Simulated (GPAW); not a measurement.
# Fe (Im-3m) in GPAW: a series of runs

One crystal, Fe, is run at these levels: PBE; tasks: single point.

Everything below comes from runs of GPAW 26.7.0. Logs are shortened: lines on timing, memory, paths and dates and some standing lists are left out, and cuts for length are marked. The log counts tension as positive stress, the text compression.

## (1) The crystal as given

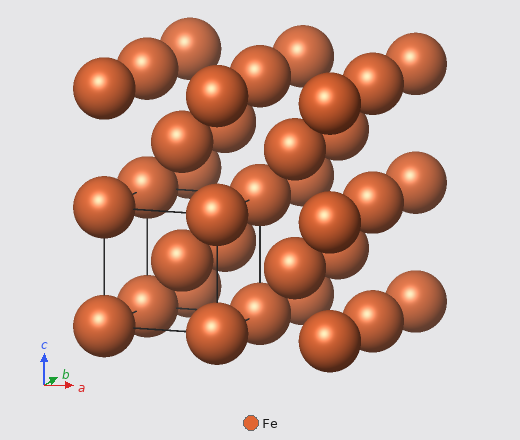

The structure, seen slightly off an axis (iron orange).

## (2) Single point, PBE, collinear spin, ferromagnetic start

run.py

```python
from ase.dft.bandgap import bandgap
from ase.io import read, write
from ase.units import GPa
from gpaw import GPAW, PW

atoms = read('Fe.xyz')
atoms.set_initial_magnetic_moments([3.0])

calc = GPAW(mode=PW(600),
            xc='PBE',
            kpts={'size': (13, 13, 13), 'gamma': True},
            occupations={'name': 'methfessel-paxton', 'order': 0, 'width': 0.015},
            nbands=12,
            convergence={'density': 1e-05, 'energy': 1e-05},
            maxiter=150,
            txt='gpaw.txt')
atoms.calc = calc
energy = atoms.get_potential_energy()
forces = atoms.get_forces()
stress = atoms.get_stress()
calc.write('gs.gpw')
write('result.traj', atoms)
print(f'Energy: {energy:.6f} eV')
print('Forces (eV/A):')
print(forces.round(4))
print('Stress (GPa):', (stress / GPa).round(3))
print('Moments:', calc.get_magnetic_moments().round(3))
print('Fermi level:', round(calc.get_fermi_level(), 4), 'eV')
print(f'Gap: {bandgap(calc)[0]:.4f} eV, direct: {bandgap(calc, direct=True)[0]:.4f} eV')
```

Fe.xyz

```xyz
1
Lattice="-1.4430000000 1.4430000000 1.4430000000 1.4430000000 -1.4430000000 1.4430000000 1.4430000000 1.4430000000 -1.4430000000" Properties=species:S:1:pos:R:3 pbc="T T T"
Fe     0.0000000000      0.0000000000      0.0000000000
```

Potentials or basis: GPAW PAW data sets (gpaw-data 1.2.1), pw.

Run with:

```bash
$ OMP_NUM_THREADS=1 python run.py
```

gpaw.txt:

```text
__  _  _
 | _ |_)|_||  |
 |__||  | ||/\| - 26.7.0

Input parameters:
  mode=PW(ecut=600.0),
  convergence={'density': 1e-05, 'energy': 1e-05},
  kpts=MonkhorstPack(size=(13, 13, 13), gamma=True),
  maxiter=150,
  nbands=12,
  occupations=Occupations(name='methfessel-paxton', order=0, width=0.015),
  xc=XC(name='PBE')

Diagonalizing LCAO Hamiltonian
Converting LCAO to pw mode

       Fe

Atoms  # Å, Bohr magnetons
|   | symbol |        x |        y |        z |    initial magnetic moments |
|---|--------|----------|----------|----------|-----------------------------|
| 0 |     Fe | 0.000000 | 0.000000 | 0.000000 | ( 0.0000,  0.0000,  3.0000) |

Unit cell  # Å
| periodic |         x |         y |         z |  lengths |     angles |
|----------|-----------|-----------|-----------|----------|------------|
|      yes | -1.443000 |  1.443000 |  1.443000 | 2.499349 | 109.471221 |
|      yes |  1.443000 | -1.443000 |  1.443000 | 2.499349 | 109.471221 |
|      yes |  1.443000 |  1.443000 | -1.443000 | 2.499349 | 109.471221 |

Number of symmetries: 48
Symmetry operations  # r_c * U_cc + t_c -> r_c
|    | kind |            matrix            |
|----|------|------------------------------|
|  0 |  σ   |  1, 1, 1,  0, 0,-1,  0,-1, 0 |
|  1 |  C4  |  1, 1, 1,  0, 0,-1, -1, 0, 0 |
|  2 |  C2  |  1, 1, 1,  0,-1, 0,  0, 0,-1 |
|  3 |  S6  |  1, 1, 1,  0,-1, 0, -1, 0, 0 |
|  4 |  S6  |  1, 1, 1, -1, 0, 0,  0, 0,-1 |
|  5 |  C4  |  1, 1, 1, -1, 0, 0,  0,-1, 0 |
|  6 |  E   |  1, 0, 0,  0, 1, 0,  0, 0, 1 |
|  7 |  σ   |  1, 0, 0,  0, 1, 0, -1,-1,-1 |
|  8 |  σ   |  1, 0, 0,  0, 0, 1,  0, 1, 0 |
|  9 |  C3  |  1, 0, 0,  0, 0, 1, -1,-1,-1 |
| 10 |  C3  |  1, 0, 0, -1,-1,-1,  0, 1, 0 |
| 11 |  σ   |  1, 0, 0, -1,-1,-1,  0, 0, 1 |
| 12 |  σ   |  0, 1, 0,  1, 0, 0,  0, 0, 1 |
| 13 |  C2  |  0, 1, 0,  1, 0, 0, -1,-1,-1 |
| 14 |  C3  |  0, 1, 0,  0, 0, 1,  1, 0, 0 |
| 15 |  S4  |  0, 1, 0,  0, 0, 1, -1,-1,-1 |
| 16 |  S4  |  0, 1, 0, -1,-1,-1,  1, 0, 0 |
| 17 |  C3  |  0, 1, 0, -1,-1,-1,  0, 0, 1 |
| 18 |  C3  |  0, 0, 1,  1, 0, 0,  0, 1, 0 |
| 19 |  S4  |  0, 0, 1,  1, 0, 0, -1,-1,-1 |
| 20 |  σ   |  0, 0, 1,  0, 1, 0,  1, 0, 0 |
| 21 |  C3  |  0, 0, 1,  0, 1, 0, -1,-1,-1 |
| 22 |  C2  |  0, 0, 1, -1,-1,-1,  1, 0, 0 |
| 23 |  S4  |  0, 0, 1, -1,-1,-1,  0, 1, 0 |
| 24 |  C4  |  0, 0,-1,  1, 1, 1,  0,-1, 0 |
| 25 |  σ   |  0, 0,-1,  1, 1, 1, -1, 0, 0 |
| 26 |  S6  |  0, 0,-1,  0,-1, 0,  1, 1, 1 |
| 27 |  C2  |  0, 0,-1,  0,-1, 0, -1, 0, 0 |
| 28 |  C4  |  0, 0,-1, -1, 0, 0,  1, 1, 1 |
| 29 |  S6  |  0, 0,-1, -1, 0, 0,  0,-1, 0 |
| 30 |  S6  |  0,-1, 0,  1, 1, 1,  0, 0,-1 |
| 31 |  C4  |  0,-1, 0,  1, 1, 1, -1, 0, 0 |
| 32 |  C4  |  0,-1, 0,  0, 0,-1,  1, 1, 1 |
| 33 |  S6  |  0,-1, 0,  0, 0,-1, -1, 0, 0 |
| 34 |  σ   |  0,-1, 0, -1, 0, 0,  1, 1, 1 |
| 35 |  C2  |  0,-1, 0, -1, 0, 0,  0, 0,-1 |
| 36 |  C2  | -1, 0, 0,  1, 1, 1,  0, 0,-1 |
| 37 |  S6  | -1, 0, 0,  1, 1, 1,  0,-1, 0 |
| 38 |  S6  | -1, 0, 0,  0, 0,-1,  1, 1, 1 |
| 39 |  C2  | -1, 0, 0,  0, 0,-1,  0,-1, 0 |
| 40 |  C2  | -1, 0, 0,  0,-1, 0,  1, 1, 1 |
| 41 |  i   | -1, 0, 0,  0,-1, 0,  0, 0,-1 |
| 42 |  S4  | -1,-1,-1,  1, 0, 0,  0, 1, 0 |
| 43 |  C3  | -1,-1,-1,  1, 0, 0,  0, 0, 1 |
| 44 |  C3  | -1,-1,-1,  0, 1, 0,  1, 0, 0 |
| 45 |  σ   | -1,-1,-1,  0, 1, 0,  0, 0, 1 |
| 46 |  S4  | -1,-1,-1,  0, 0, 1,  1, 0, 0 |
| 47 |  C2  | -1,-1,-1,  0, 0, 1,  0, 1, 0 |

BZ-sampling:
  Number of BZ points: 2197
  Number of IBZ points: 84

  Monkhorst-Pack size: [13, 13, 13]
  Monkhorst-Pack shift: [0, 0, 0]

K-points  # in reciprocal-cell coordinates
|     |                                coordinates |     weight |
|-----|--------------------------------------------|------------|
|   0 | (  0.00000000,   0.00000000,   0.00000000) | 0.00045517 |
|   1 | (  0.07692308,   0.00000000,   0.00000000) | 0.00546199 |
|   2 | (  0.07692308,   0.07692308,  -0.07692308) | 0.00273100 |
|   3 | (  0.15384615,   0.00000000,  -0.07692308) | 0.01092399 |
|   4 | (  0.15384615,   0.00000000,   0.00000000) | 0.00546199 |
|   5 | (  0.15384615,   0.07692308,  -0.07692308) | 0.01092399 |
|   6 | (  0.15384615,   0.15384615,  -0.15384615) | 0.00273100 |
|   7 | (  0.23076923,  -0.07692308,  -0.07692308) | 0.00364133 |
|   8 | (  0.23076923,   0.00000000,  -0.07692308) | 0.02184797 |
|   9 | (  0.23076923,   0.00000000,   0.00000000) | 0.00546199 |
| ... |                                            |            |
|  83 | (  0.46153846,   0.46153846,   0.46153846) | 0.00364133 |

Plane wave coefficients: 415
Cutoff: 600.0 eV

Spin-components: 2 (collinear spins)
Bands:           12
Projectors:      6
Spin-degeneracy: 1
Datatype:        complex128

Parallelization:
  kpt:    1
  domain: 1
  band:   1

Density:
  Valence electrons: 8.0
  Components: 2
  Grid points: [15 15 15]
  Charge: 0.0  # |e|

Potential:
  Grid points: [15 15 15]

species:
  Fe:
    name:    Iron
    Z:       26.0
    valence: 8
    core:    18
    charge:  0.0  # [|e|]
    compensation charges:
      type: gauss
      rc: 0.33  # [Å]
      lmax: 2
    cutoffs:
      filter: 2.06  # [Å]
      core: 2.67  # [Å]
    projectors
    | kind |    occ | energy [eV] | rcut [Å] |
    |------|--------|-------------|----------|
    |   4s |  2.000 |      -5.291 |    1.164 |
    |   4p |  0.000 |      -1.326 |    1.058 |
    |   3d |  6.000 |      -7.505 |    1.058 |
    |    s |        |      21.920 |    1.164 |
    |    p |        |      25.885 |    1.058 |
    |    d |        |      19.706 |    1.058 |

    Using partial waves for Fe as LCAO basis

Reference energy: -34619.454600  # eV

eigensolver:
  PPCG
  Converge bands: occupied
  niter=2

density mixing:
  MSR1-Mixer
  Pratt-step length: 0.05
  Maximum mixing coefficient: 0.75
  Old densities: 10
  SVD Regularization: 0.005
  Good broyden scale: 1.0
  Trust region scale: 1.0
  Backstep threshold: 4.0
  History deletion threshold: 6.0
  Fourier metric: weight=20.0, sigma=0.015

occupation numbers:
  Methfessel-Paxton:
    width: 0.0150  # eV
    order: 0

poisson solver:
  ecut: 4800.0  # eV

xc functional:
  name: PBE with 2 nearest neighbor stencil

convergence criteria:
- Maximum integral of absolute [dens]ity change: 1e-05 electrons / valence electron
- Maximum [total energy] change in last 3 cyles: 1e-05 eV / valence electron
- Maximum integral of absolute [eigenst]ate change: 4e-08 eV^2 / valence electron
maximum number of iterations: 150

SCF iterations
|iter     | |      energy | eigst |  dens |  magmom |
|---------|-|-------------|-------|-------|---------|
|iter:   1| |   -8.890390 | +0.07 |       |  +3.0053|
|iter:   2| |   -8.890124 | -2.16 | -1.01 |  +2.9812|
|iter:   3| |   -8.943742 | -2.47 | -1.05 |  +2.7757|
|iter:   4| |   -8.971642 | -3.26 | -1.37 |  +2.6773|
|iter:   5| |   -9.002039 | -2.89 | -1.45 |  +2.4623|
|iter:   6| |   -9.007029 | -3.84 | -1.81 |  +2.3528|
|iter:   7| |   -9.007927 | -4.31 | -2.09 |  +2.3105|
|iter:   8| |   -9.008243 | -4.58 | -2.44 |  +2.2627|
|iter:   9| |   -9.008271 | -5.51 | -2.93 |  +2.2438|
|iter:  10| |   -9.008280c| -6.13 | -3.29 |  +2.2435|
|iter:  11| |   -9.008278c| -6.65 | -3.47 |  +2.2489|
|iter:  12| |   -9.008278c| -7.82c| -4.47 |  +2.2492|
|iter:  13| |   -9.008278c| -8.32c| -4.93 |  +2.2493|
|iter:  14| |   -9.008278c| -9.06c| -5.95c|  +2.2493|

Converged in 14 steps
Energy contributions relative to reference atoms: (reference = -34619.454600)

Energy contributions:
  Kinetic:           5.645023
  Coulomb:          -4.829472
  Zero:              0.064206
  External:          0.000000
  Xc:               -9.887954
  Entropy:          -0.000162
  Spinorbit:         0.000000
  ----------------------------
  Free energy:      -9.008359
  Extrapolated:     -9.008278

dipole moment: (-3.533256, -3.533256, -3.533256)  # |e|*Ang

Total magnetic moment: (0.000000, 0.000000, 2.249335)

Local magnetic moments
|        x |        y |        z |
|----------|----------|----------|
| 0.000000 | 0.000000 | 2.295267 |  # Fe   0

Fermi level: 9.303
Eigenvalues  # (at kpt = [0.000, 0.000, 0.000])
| band index |      eig [eV] | occ [0-1] |      eig [eV] | occ [0-1] |
|------------|---------------|-----------|---------------|-----------|
|          0 |         1.123 |     1.000 |         1.253 |     1.000 |
|          1 |         7.133 |     1.000 |         9.111 |     1.000 |
|          2 |         7.133 |     1.000 |         9.111 |     1.000 |
|          3 |         7.133 |     1.000 |         9.111 |     1.000 |
|          4 |         8.233 |     1.000 |        11.060 |     0.000 |
|          5 |         8.233 |     1.000 |        11.060 |     0.000 |
|          6 |        33.712 |     0.000 |        33.361 |     0.000 |
|          7 |        33.712 |     0.000 |        33.361 |     0.000 |
|          8 |        33.712 |     0.000 |        33.361 |     0.000 |
|          9 |        34.869 |     0.000 |        36.593 |     0.000 |
|         10 |        34.869 |     0.000 |        36.606 |     0.000 |
|         11 |        34.869 |     0.000 |        38.302 |     0.000 |

No gap
No difference between direct/indirect transitions

Forces  # eV/Ang
|       x |       y |        z |
|---------|---------|----------|
| 0.00000 | 0.00000 | -0.00000 |  # Fe   0

Stress tensor  # eV/Ang^3
|         x |         y |        z |
|-----------|-----------|----------|
|  0.049862 | -0.000000 | 0.000000 |
| -0.000000 |  0.049862 | 0.000000 |
|  0.000000 |  0.000000 | 0.049862 |

# Writing to gs.gpw (mode='')
```

Run time: 24 s. Hardware: 1 thread of Arm Neoverse V1, shared host; peak memory 0.14 GiB.

Results:

| Quantity | Value |
| --- | --- |
| Free energy | -9.0084 eV |
| Pressure | -8.0 GPa |
| Band gap on the k mesh | none (metal or under the smearing width) |
| Net moment | 2.25 μB per cell |
| Site moments | Fe +2.30 μB |

Levels at points of the mesh, in eV from the Fermi level:
Spin up:
```
           k point  band 2  band 3  band 4  band 5  band 6  band 7  band 8
(0.00, 0.00, 0.00)   -2.17   -2.17   -2.17   -1.07   -1.07   24.41   24.41
```
Spin down:
| k point | band 1 | band 2 | band 3 | band 4 | band 5 | band 6 |
| --- | --- | --- | --- | --- | --- | --- |
| (0.00, 0.00, 0.00) | -8.05 | -0.19 | -0.19 | -0.19 | 1.76 | 1.76 |

## (3) Single point, PBE, collinear spin, ferromagnetic start

Changes to run.py since step 2:

```diff
@@ -2,4 +2,5 @@
 from ase.io import read, write
-from ase.units import GPa
+from ase.units import Bohr, GPa
 from gpaw import GPAW, PW
+from gpaw.elf import elf_from_dft_calculation
 
@@ -11,3 +12,3 @@
             kpts={'size': (13, 13, 13), 'gamma': True},
-            occupations={'name': 'methfessel-paxton', 'order': 0, 'width': 0.015},
+            occupations={'name': 'methfessel-paxton', 'order': 0, 'width': 0.016},
             nbands=12,
@@ -29 +30,7 @@
 print(f'Gap: {bandgap(calc)[0]:.4f} eV, direct: {bandgap(calc, direct=True)[0]:.4f} eV')
+
+# fields on the real-space grid
+write('density.cube', atoms, data=calc.get_pseudo_density() * Bohr**3)
+write('potential.cube', atoms, data=calc.get_electrostatic_potential())
+write('spin.cube', atoms, data=(calc.get_pseudo_density(spin=0) - calc.get_pseudo_density(spin=1)) * Bohr**3)
+write('elf.cube', atoms, data=elf_from_dft_calculation(calc).data)
```

Fe.xyz is that of step 2.

Potentials or basis: GPAW PAW data sets (gpaw-data 1.2.1), pw.

Run with:

```bash
$ OMP_NUM_THREADS=1 python run.py
```

Wall time 24 s (1 thread of Arm Neoverse V1, shared host); peak memory 0.14 GiB.

It converged, with:

* Free energy: -9.0084 eV
* Pressure: -8.0 GPa
* Band gap on the k mesh: none (metal or under the smearing width)
* Net moment: 2.25 μB per cell
* Site moments: Fe +2.30 μB

Levels at points of the mesh, in eV from the Fermi level:
Spin up:
```
           k point  band 3  band 4  band 5  band 6  band 7  band 8
(0.00, 0.00, 0.00)   -2.17   -2.17   -1.07   -1.07   24.41   24.41
```
Spin down:
```
           k point  band 1  band 2  band 3  band 4  band 5  band 6
(0.00, 0.00, 0.00)   -8.05   -0.19   -0.19   -0.19    1.76    1.76
```

The maps below are laid out on the conventional cell.

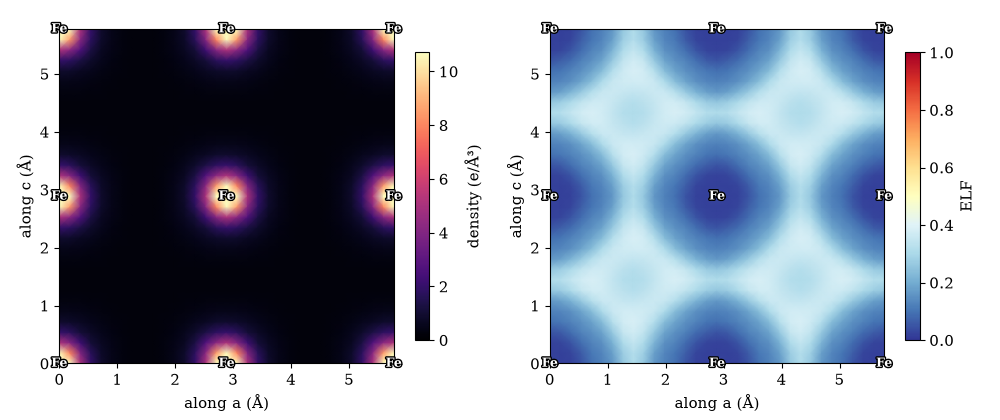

Density (left) and ELF (right) in the ac plane at y = 0.000 (fractional), which holds Fe. Only atoms in the plane are labelled; the density scale stops at 10.71 e/Å³. Both are smooth pseudo-fields of the valence electrons: close to the nuclei they are not physical.

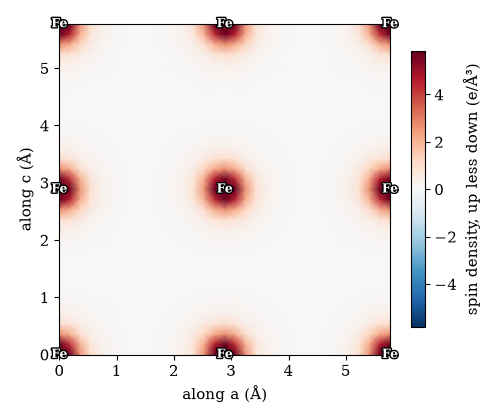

Spin density in the ac plane at y = 0.000 (fractional), which holds Fe.

## (4) Single point, PBE, collinear spin, ferromagnetic start

run.py

```python
from ase import Atoms
from ase.dft.bandgap import bandgap
from ase.io import write
from ase.units import GPa
from gpaw import GPAW, PW

atoms = Atoms(['Fe'],
              cell=[[-1.443, 1.443, 1.443],
                    [1.443, -1.443, 1.443],
                    [1.443, 1.443, -1.443]],
              scaled_positions=[[0.0, 0.0, 0.0]],
              pbc=True)
atoms.set_initial_magnetic_moments([3.0])

calc = GPAW(mode=PW(600),
            xc='PBE',
            kpts={'size': (13, 13, 13), 'gamma': True},
            occupations={'name': 'methfessel-paxton', 'order': 0, 'width': 0.017},
            nbands=12,
            convergence={'density': 1e-05, 'energy': 1e-05},
            maxiter=150,
            txt='gpaw.txt')
atoms.calc = calc
energy = atoms.get_potential_energy()
forces = atoms.get_forces()
stress = atoms.get_stress()
calc.write('gs.gpw')
write('result.traj', atoms)
print(f'Energy: {energy:.6f} eV')
print('Forces (eV/A):')
print(forces.round(4))
print('Stress (GPa):', (stress / GPa).round(3))
print('Moments:', calc.get_magnetic_moments().round(3))
print('Fermi level:', round(calc.get_fermi_level(), 4), 'eV')
print(f'Gap: {bandgap(calc)[0]:.4f} eV, direct: {bandgap(calc, direct=True)[0]:.4f} eV')
```

Potentials or basis: GPAW PAW data sets (gpaw-data 1.2.1), pw.

Run with:

```bash
$ OMP_NUM_THREADS=1 python run.py
```

gpaw.txt:

```text
__  _  _
 | _ |_)|_||  |
 |__||  | ||/\| - 26.7.0

Input parameters:
  mode=PW(ecut=600.0),
  convergence={'density': 1e-05, 'energy': 1e-05},
  kpts=MonkhorstPack(size=(13, 13, 13), gamma=True),
  maxiter=150,
  nbands=12,
  occupations=Occupations(name='methfessel-paxton', order=0, width=0.017),
  xc=XC(name='PBE')

Diagonalizing LCAO Hamiltonian
Converting LCAO to pw mode

       Fe

Atoms  # Å, Bohr magnetons
|   | symbol |        x |        y |        z |    initial magnetic moments |
|---|--------|----------|----------|----------|-----------------------------|
| 0 |     Fe | 0.000000 | 0.000000 | 0.000000 | ( 0.0000,  0.0000,  3.0000) |

Unit cell  # Å
| periodic |         x |         y |         z |  lengths |     angles |
|----------|-----------|-----------|-----------|----------|------------|
[... 198 lines left out ...]

Total magnetic moment: (0.000000, 0.000000, 2.250178)

Local magnetic moments
|        x |        y |        z |
|----------|----------|----------|
| 0.000000 | 0.000000 | 2.296044 |  # Fe   0

Fermi level: 9.303
Eigenvalues  # (at kpt = [0.000, 0.000, 0.000])
| band index |      eig [eV] | occ [0-1] |      eig [eV] | occ [0-1] |
|------------|---------------|-----------|---------------|-----------|
|          0 |         1.123 |     1.000 |         1.253 |     1.000 |
|          1 |         7.133 |     1.000 |         9.112 |     1.000 |
|          2 |         7.133 |     1.000 |         9.112 |     1.000 |
|          3 |         7.133 |     1.000 |         9.112 |     1.000 |
|          4 |         8.233 |     1.000 |        11.060 |     0.000 |
|          5 |         8.233 |     1.000 |        11.060 |     0.000 |
|          6 |        33.712 |     0.000 |        33.361 |     0.000 |
|          7 |        33.712 |     0.000 |        33.361 |     0.000 |
|          8 |        33.712 |     0.000 |        33.361 |     0.000 |
|          9 |        34.869 |     0.000 |        36.593 |     0.000 |
|         10 |        34.869 |     0.000 |        36.618 |     0.000 |
|         11 |        34.869 |     0.000 |        38.257 |     0.000 |

No gap
No difference between direct/indirect transitions

Forces  # eV/Ang
|        x |        y |        z |
|----------|----------|----------|
| -0.00000 | -0.00000 | -0.00000 |  # Fe   0

Stress tensor  # eV/Ang^3
|         x |         y |         z |
|-----------|-----------|-----------|
|  0.049767 | -0.000000 |  0.000000 |
| -0.000000 |  0.049767 | -0.000000 |
|  0.000000 | -0.000000 |  0.049767 |

# Writing to gs.gpw (mode='')
```

stdout:

```text
Energy: -9.008285 eV
Forces (eV/A):
[[-0. -0. -0.]]
Stress (GPa): [ 7.973  7.973  7.973 -0.     0.    -0.   ]
Moments: [2.296]
Fermi level: 9.3033 eV
Gap: 0.0000 eV, direct: 0.0000 eV
```

Run time: 23 s. Hardware: 1 thread of Arm Neoverse V1, shared host; peak memory 0.14 GiB.

What came out:

* Free energy: -9.0084 eV
* Pressure: -8.0 GPa
* Band gap on the k mesh: none (metal or under the smearing width)
* Net moment: 2.25 μB per cell
* Site moments: Fe +2.30 μB

## (5) The runs side by side

| smearing | gap on the mesh (eV) | pressure (GPa) | moment (μB) |
| --- | --- | --- | --- |
| gaussian 0.015 eV | none | -8.0 | 2.25 |
| gaussian 0.016 eV | none | -8.0 | 2.25 |
| gaussian 0.017 eV | none | -8.0 | 2.25 |

Alike in all rows: task single point; level PBE; potentials or basis GPAW PAW data sets (gpaw-data 1.2.1), pw; spin collinear, ferromagnetic start; cell as given; k mesh 13 × 13 × 13; cutoff (eV) 600.

Every run on the cell as given and a fine mesh finds a metal.

Absolute energies hang on the potentials; compare differences alone.
